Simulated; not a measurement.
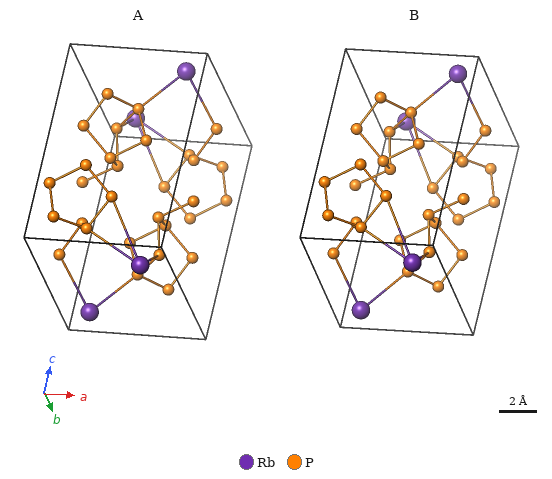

Two geometries of solid RbP$_{15}$ (built on the database_2 type), drawn at one scale. One is the start of a relaxation, the other its converged end. Style: ball-and-stick. Shown: the cell of the calculation, from a free direction.

All numbers below come from an electronic-structure code, DFT PBE, scalar-relativistic, plane waves, PAW. Set-up: plane-wave cutoff 420 eV; k-point mesh 4 × 4 × 4; occupations gaussian; smearing width 0.02 eV; no spin polarisation; cell and atoms relaxed; force threshold 0.01 eV/Å; at most 80 steps.

Question: Which of the two is the end point?

Answer: Structure A is the relaxed one. Case: structure listed in a database for this formula (P-1, No. 2). After 8 accepted moves (10 points after the start) the energy has fallen by 5.4 meV per atom. The largest force component goes from 0.31 to 0.0031 eV/Å. The pressure goes from 1.64 to −0.01 GPa. At 2 points the geometry stayed and the basis and grid were re-selected for the new cell (energy shift of 0.3 meV per atom at most each time). The largest moves relative to the cell, 0.15 Å, are those of P atoms. Largest moves by element: P 0.15 Å, Rb 0.06 Å. Cell: a 7.421 → 7.676 Å (+3.4 %), b 9.382 → 9.631 Å (+2.6 %), c 12.523 → 12.851 Å (+2.6 %), β 78.3° → 78.7°, γ 69.6° → 67.6°. Volume +7.6 %. Among the contacts that change: P–Rb 3.999 → 4.174 Å, P–Rb 3.868 → 3.998 Å, P–Rb 4.026 → 4.149 Å, P–Rb 3.544 → 3.660 Å. Bond angles that change, for instance: Rb–P–P 110.1° → 107.4°, Rb–P–P 141.2° → 143.7°, Rb–P–P 130.2° → 132.5°. The space group stays P-1 (No. 2). The run took 14 min on 4 threads of Arm Neoverse V2, on a shared host, peak memory 4 GiB.
